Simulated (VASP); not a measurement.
## Geometry relaxation, with input and output: Ge (part 2 of 3)

Ge (4 atoms in the cell); Kohn-Sham DFT of a periodic cell, LDA, VASP PAW LDA potentials, recommended, no spin polarisation (VASP 6.6.1); cutoff 250 eV, 6×6×3 k-mesh, fermi-dirac of 0.05 eV. The structure derives from a Materials Project entry. Some settings of this run were made unusual or wrong on purpose.

Geometry of the input (Å; fractional positions):
```
3.9976  0.0000  0.0000
-1.9988  3.4620  0.0000
0.0000  0.0000  6.5994
Ge 0.3333  0.6667  0.9371
Ge 0.6667  0.3333  0.4371
Ge 0.3333  0.6667  0.5629
Ge 0.6667  0.3333  0.0629
```

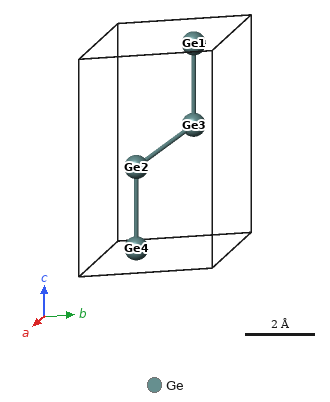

The starting structure (ball-and-stick view of the cell of the calculation, seen slightly off an axis; atoms are numbered from 1 in the order of the input).

Parts of OUTCAR, continued
```
   k-points           NKPTS =     14   k-points in BZ     NKDIM =     14   number of bands    NBANDS=     33
   number of dos      NEDOS =    301   number of ions     NIONS =      4
   total plane-waves  NPLWV =   7168
   dimension x,y,z NGX =    16 NGY =   16 NGZ =   28
   dimension x,y,z NGXF=    32 NGYF=   32 NGZF=   56
   ions per type =               4
   NGX,Y,Z   is equivalent  to a cutoff of   6.65,  6.65,  7.05 a.u.
   NGXF,Y,Z  is equivalent  to a cutoff of  13.31, 13.31, 14.11 a.u.
 SYSTEM =  unknown system
   PREC   = normal    normal or accurate (medium, high low for compatibility)
   ISTART =      0    job   : 0-new  1-cont  2-samecut
   ICHARG =      2    charge: 1-file 2-atom 10-const
   ISPIN  =      1    spin polarized calculation?
   LNONCOLLINEAR =      F non collinear calculations
   LSORBIT =      F    spin-orbit coupling
   LASPH  =      T    aspherical Exc in radial PAW
   ENCUT  =  250.0 eV  18.37 Ry    4.29 a.u.   5.15  5.15  8.51*2*pi/ulx,y,z
   NELM   =     58;   NELMIN=  2; NELMDL= -5     # of ELM steps
   EDIFF  = 0.1E-05   stopping-criterion for ELM
   LREAL  =      F    real-space projection
   EDIFFG = -.2E-01   stopping-criterion for IOM
   NSW    =     30    number of steps for IOM
   IBRION =      2    ionic relax: 0-MD 1-quasi-New 2-CG
   NFREE  =      1    steps in history (QN), initial steepest desc. (CG)
   ISIF   =      3    stress and relaxation
   ISYM   =      2    0-nonsym 1-usesym 2-fastsym
   POTIM  = 0.5000    time-step for ionic-motion
   TEBEG  =    0.0;   TEEND  =   0.0 temperature during run
   PSTRESS=    0.0 pullay stress
   NELECT =      56.0000    total number of electrons
   NUPDOWN=      -1.0000    fix difference up-down
   EMIN   =  10.00;   EMAX   =-10.00  energy-range for DOS
   EFERMI =   0.00;   METHOD = LEGACY
   ISMEAR =    -1;   SIGMA  =   0.05  broadening in eV -4-tet -1-fermi 0-gaus
   EFERMI_NEDOS =   21; number of points for ismear=-14 and -15
   IALGO  =     68    algorithm
   IMIX   =      4    mixing-type and parameters
     AMIX     =   0.40;   BMIX     =  1.00
     AMIX_MAG =   1.60;   BMIX_MAG =  1.00
  volume/ion in A,a.u.               =      22.83       154.09
  Fermi-wavevector in a.u.,A,eV,Ry     =   1.390789  2.628209 26.317650  1.934293
  Thomas-Fermi vector in A             =   2.514690
   LORBIT       =      0    0 simple, 1 ext, 2 COOP (PROOUT), +10 PAW based schemes
   GGA     = CA    functional components
   LHFCALC =     F    Hartree Fock is set to
   AEXX    =    0.0000 exact exchange contribution
   IVDW    =     0    specifies the selected vdW correction
   LEPSILON=     F    determine dielectric tensor
   LRPA    =     F    only Hartree local field effects (RPA)
 conjugate gradient relaxation of ions
 non-spin polarized calculation
 RMM-DIIS sequential band-by-band and
  energy-cutoff  :      250.00
  volume of cell :       91.33
 maximum number of plane-waves:       834
   NGX = 11   NGY = 11   NGZ = 17

--------------------------------------- Ionic step        1  -------------------------------------------

 number of electron      55.9999153 magnetization

 Free energy of the ion-electron system (eV)
  ---------------------------------------------------
  ext. energy  EPLUGINS =         0.00000000
  ---------------------------------------------------
  free energy    TOTEN  =       -20.27622455 eV

  energy without entropy =      -20.27481319  energy(sigma->0) =      -20.27551887

------------------------ aborting loop because EDIFF is reached ----------------------------------------

  FORCE on cell =-STRESS in cart. coord.  units (eV):
  Direction    XX          YY          ZZ          XY          YZ          ZX
  --------------------------------------------------------------------------------------
  -------------------------------------------------------------------------------------
  Total      -11.9989767    -11.9989767    -12.1586868      0.0000000      0.0000000      0.0000000
  in kB     -210.4871369   -210.4871369   -213.2887860      0.0000000      0.0000000      0.0000000
  external PRESSURE =    -211.4210199 kB  Pullay stress =       0.0000000 kB

 VOLUME and BASIS-vectors are now :
 -----------------------------------------------------------------------------
  energy-cutoff  :      250.00
  volume of cell :       91.33
      direct lattice vectors                 reciprocal lattice vectors
     3.997585843  0.000000000  0.000000000     0.250150976  0.144424733  0.000000000
    -1.998792922  3.462010894  0.000000000     0.000000000  0.288849467  0.000000000
     0.000000000  0.000000000  6.599377950     0.000000000  0.000000000  0.151529433

 POSITION                                       TOTAL-FORCE (eV/Angst)
 -----------------------------------------------------------------------------------
     -0.00000      2.30801      6.18427         0.000000      0.000000     -0.014084
      1.99879      1.15400      2.88458        -0.000000      0.000000     -0.014084
     -0.00000      2.30801      3.71480        -0.000000     -0.000000      0.014084
      1.99879      1.15400      0.41511        -0.000000      0.000000      0.014084
 -----------------------------------------------------------------------------------
    total drift:                               -0.000000      0.000000     -0.000000

  FREE ENERGIE OF THE ION-ELECTRON SYSTEM (eV)
  ---------------------------------------------------
  free  energy   TOTEN  =       -20.2762245491 eV

  energy  without entropy=      -20.2748131936  energy(sigma->0) =      -20.27551887

--------------------------------------- Ionic step        2  -------------------------------------------

 number of electron      56.0000425 magnetization

 E-fermi :  10.2267     XC(G=0): -12.6830     alpha+bet :-16.4011

 val. band max:       10.2250379862   @ k =   0.5000  -0.0000   0.0000
 cond. band min:      10.3860688803   @ k =   0.0000   0.0000   0.0000
 fundamental gap:      0.1610308941
 Fermi energy:        10.2266854852

 k-point     1 :       0.0000    0.0000    0.0000
  band No.  band energies     occupation
      1     -15.9717      2.00000
      2     -15.9717      2.00000
      3     -15.8661      2.00000
      4     -15.8417      2.00000
      5     -15.8417      2.00000
      6     -15.8371      2.00000
      7     -15.8122      2.00000
      8     -15.8122      2.00000
      9     -15.6262      2.00000
     10     -15.6262      2.00000
     11     -15.2195      2.00000
     12     -15.2015      2.00000
     13     -15.2015      2.00000
     14     -15.1621      2.00000
     15     -15.1621      2.00000
     16     -15.1606      2.00000
     17     -15.0159      2.00000
     18     -15.0159      2.00000
     19     -14.9715      2.00000
     20     -14.9715      2.00000
     21      -6.8282      2.00000
     22      -3.2621      2.00000
     23      -0.3443      2.00000
     24       8.1471      2.00000
     25       8.1471      2.00000
     26      10.3861      0.07926
     27      12.5851      0.00000
     28      13.1655      0.00000
     29      13.1842      0.00000
     30      13.3260      0.00000
     31      13.3598      0.00000
     32      13.3765      0.00000
     33      17.6862      0.00000

 k-point     2 :       0.1667   -0.0000    0.0000
  band No.  band energies     occupation
      1     -16.0166      2.00000
      2     -15.9872      2.00000
      3     -15.9142      2.00000
      4     -15.8672      2.00000
      5     -15.8464      2.00000
      6     -15.7970      2.00000
      7     -15.7630      2.00000
      8     -15.7106      2.00000
      9     -15.5825      2.00000
     10     -15.5598      2.00000
     11     -15.2988      2.00000
     12     -15.2979      2.00000
     13     -15.2839      2.00000
     14     -15.1730      2.00000
     15     -15.1287      2.00000
     16     -15.0942      2.00000
     17     -15.0726      2.00000
     18     -15.0145      2.00000
     19     -14.9388      2.00000
     20     -14.9144      2.00000
     21      -6.3688      2.00000
     22      -2.8126      2.00000
     23       0.0003      2.00000
     24       5.2587      2.00000
     25       7.1438      2.00000
     26       8.1767      2.00000
     27       9.3375      2.00000
     28       9.9771      1.98651
     29      13.4313      0.00000
     30      14.3548      0.00000
     31      15.6409      0.00000
     32      15.8876      0.00000
     33      17.8798      0.00000

 k-point     3 :       0.3333    0.0000    0.0000
  band No.  band energies     occupation
      1     -16.0376      2.00000
      2     -15.9929      2.00000
      3     -15.9664      2.00000
      4     -15.8928      2.00000
      5     -15.8233      2.00000
      6     -15.7736      2.00000
      7     -15.6900      2.00000
      8     -15.5453      2.00000
      9     -15.5154      2.00000
     10     -15.4558      2.00000
     11     -15.4427      2.00000
     12     -15.4122      2.00000
     13     -15.3698      2.00000
     14     -15.1715      2.00000
     15     -15.1595      2.00000
     16     -15.1497      2.00000
     17     -15.0366      2.00000
     18     -14.9691      2.00000
     19     -14.9193      2.00000
     20     -14.8839      2.00000
     21      -5.0285      2.00000
     22      -1.4806      2.00000
     23       0.1260      2.00000
     24       2.5284      2.00000
     25       4.3908      2.00000
     26       5.8965      2.00000
     27       7.0735      2.00000
     28       8.7274      2.00000
     29      10.7747      0.00003
     30      15.1498      0.00000
     31      15.5854      0.00000
     32      15.7316      0.00000
     33      17.0095      0.00000

 k-point     4 :       0.5000   -0.0000    0.0000
  band No.  band energies     occupation
      1     -16.0122      2.00000
      2     -16.0079      2.00000
      3     -15.9884      2.00000
      4     -15.8994      2.00000
      5     -15.7867      2.00000
      6     -15.7769      2.00000
      7     -15.6621      2.00000
      8     -15.5493      2.00000
      9     -15.4899      2.00000
     10     -15.4577      2.00000
     11     -15.4449      2.00000
     12     -15.4038      2.00000
     13     -15.3795      2.00000
     14     -15.2102      2.00000
     15     -15.1920      2.00000
     16     -15.1591      2.00000
     17     -15.0153      2.00000
     18     -14.9326      2.00000
     19     -14.9165      2.00000
     20     -14.8967      2.00000
     21      -3.5249      2.00000
     22      -1.6125      2.00000
     23       0.0842      2.00000
     24       1.9455      2.00000
     25       3.0123      2.00000
     26       5.4274      2.00000
     27       5.4794      2.00000
     28       8.2569      2.00000
     29      10.2250      1.01647
     30      15.2489      0.00000
     31      16.0320      0.00000
     32      16.7198      0.00000
     33      17.5196      0.00000

 k-point     5 :       0.1667    0.1667    0.0000
  band No.  band energies     occupation
      1     -16.0296      2.00000
      2     -16.0231      2.00000
      3     -15.9386      2.00000
      4     -15.9121      2.00000
      5     -15.8068      2.00000
      6     -15.7765      2.00000
      7     -15.6549      2.00000
      8     -15.6293      2.00000
      9     -15.5139      2.00000
     10     -15.4893      2.00000
     11     -15.4011      2.00000
     12     -15.3766      2.00000
     13     -15.3580      2.00000
     14     -15.2198      2.00000
     15     -15.1737      2.00000
     16     -15.0956      2.00000
     17     -15.0259      2.00000
     18     -15.0061      2.00000
     19     -14.8976      2.00000
     20     -14.8922      2.00000
     21      -5.4642      2.00000
     22      -1.9176      2.00000
     23       0.3897      2.00000
     24       3.3099      2.00000
     25       4.9339      2.00000
     26       5.7745      2.00000
     27       7.9442      2.00000
     28       8.0392      2.00000
     29      14.7992      0.00000
     30      15.8525      0.00000
     31      16.4851      0.00000
     32      16.6860      0.00000
     33      20.0570      0.00000

 [... the levels of 8 k-points are left out ...]

 k-point    14 :       0.3333    0.3333    0.3333
  band No.  band energies     occupation
      1     -16.0333      2.00000
      2     -15.9967      2.00000
      3     -15.9673      2.00000
      4     -15.9673      2.00000
      5     -15.7367      2.00000
      6     -15.7367      2.00000
      7     -15.6005      2.00000
      8     -15.5298      2.00000
      9     -15.4842      2.00000
     10     -15.4842      2.00000
     11     -15.4305      2.00000
     12     -15.4305      2.00000
     13     -15.2990      2.00000
     14     -15.2782      2.00000
     15     -15.2465      2.00000
     16     -15.2465      2.00000
     17     -14.9541      2.00000
     18     -14.9541      2.00000
     19     -14.9145      2.00000
     20     -14.8803      2.00000
     21      -1.8160      2.00000
     22      -1.8160      2.00000
     23       0.2877      2.00000
     24       0.2877      2.00000
     25       2.5332      2.00000
     26       3.9103      2.00000
     27       6.5586      2.00000
     28       6.5586      2.00000
     29      15.4827      0.00000
     30      15.5797      0.00000
     31      16.2345      0.00000
     32      18.4411      0.00000
     33      18.9260      0.00000

------------------------ aborting loop because EDIFF is reached ----------------------------------------

  FORCE on cell =-STRESS in cart. coord.  units (eV):
  Direction    XX          YY          ZZ          XY          YZ          ZX
  --------------------------------------------------------------------------------------
  -------------------------------------------------------------------------------------
  Total       31.4001537     31.4001537     31.9472332     -0.0000000      0.0000000      0.0000000
  in kB      882.3902369    882.3902369    897.7639718     -0.0000000      0.0000000      0.0000000
  external PRESSURE =     887.5148152 kB  Pullay stress =       0.0000000 kB

 VOLUME and BASIS-vectors are now :
 -----------------------------------------------------------------------------
  energy-cutoff  :      250.00
  volume of cell :       57.01
      direct lattice vectors                 reciprocal lattice vectors
     3.419072729  0.000000000  0.000000000     0.292476961  0.168861652 -0.000000000
    -1.709536365  2.961003841 -0.000000000    -0.000000000  0.337723304 -0.000000000
     0.000000000  0.000000000  5.631633091    -0.000000000  0.000000000  0.177568386

 POSITION                                       TOTAL-FORCE (eV/Angst)
 -----------------------------------------------------------------------------------
     -0.00000      1.97400      5.27682        -0.000000     -0.000000     -0.227856
      1.70954      0.98700      2.46100        -0.000000     -0.000000     -0.227856
     -0.00000      1.97400      3.17063         0.000000      0.000000      0.227856
      1.70954      0.98700      0.35482         0.000000      0.000000      0.227856
 -----------------------------------------------------------------------------------
    total drift:                               -0.000000      0.000000     -0.000000

  FREE ENERGIE OF THE ION-ELECTRON SYSTEM (eV)
  ---------------------------------------------------
  free  energy   TOTEN  =       -15.6879601423 eV

  energy  without entropy=      -15.6845653572  energy(sigma->0) =      -15.68626275

--------------------------------------- Ionic step        3  -------------------------------------------

 number of electron      56.0000566 magnetization

------------------------ aborting loop because EDIFF is reached ----------------------------------------

  FORCE on cell =-STRESS in cart. coord.  units (eV):
  Direction    XX          YY          ZZ          XY          YZ          ZX
  --------------------------------------------------------------------------------------
  -------------------------------------------------------------------------------------
  Total       -0.6551460     -0.6551460     -0.7793160      0.0000000     -0.0000000      0.0000000
  in kB      -12.8795522    -12.8795522    -15.3206161      0.0000000     -0.0000000      0.0000000
  external PRESSURE =     -13.6932401 kB  Pullay stress =       0.0000000 kB

 VOLUME and BASIS-vectors are now :
 -----------------------------------------------------------------------------
  energy-cutoff  :      250.00
  volume of cell :       81.50
      direct lattice vectors                 reciprocal lattice vectors
     3.849269254  0.000000000  0.000000000     0.259789569  0.149989578 -0.000000000
    -1.924634627  3.333564960 -0.000000000    -0.000000000  0.299979155 -0.000000000
     0.000000000  0.000000000  6.351271878    -0.000000000  0.000000000  0.157448779

 POSITION                                       TOTAL-FORCE (eV/Angst)
 -----------------------------------------------------------------------------------
     -0.00000      2.22238      5.95168        -0.000000      0.000000     -0.037699
      1.92463      1.11119      2.77605        -0.000000     -0.000000     -0.037699
     -0.00000      2.22238      3.57522         0.000000     -0.000000      0.037699
      1.92463      1.11119      0.39959        -0.000000      0.000000      0.037699
 -----------------------------------------------------------------------------------
    total drift:                               -0.000000      0.000000     -0.000000

  FREE ENERGIE OF THE ION-ELECTRON SYSTEM (eV)
  ---------------------------------------------------
  free  energy   TOTEN  =       -20.9848392063 eV
```

Launch command: `mpirun -np 1 vasp_std > vasp.out`.
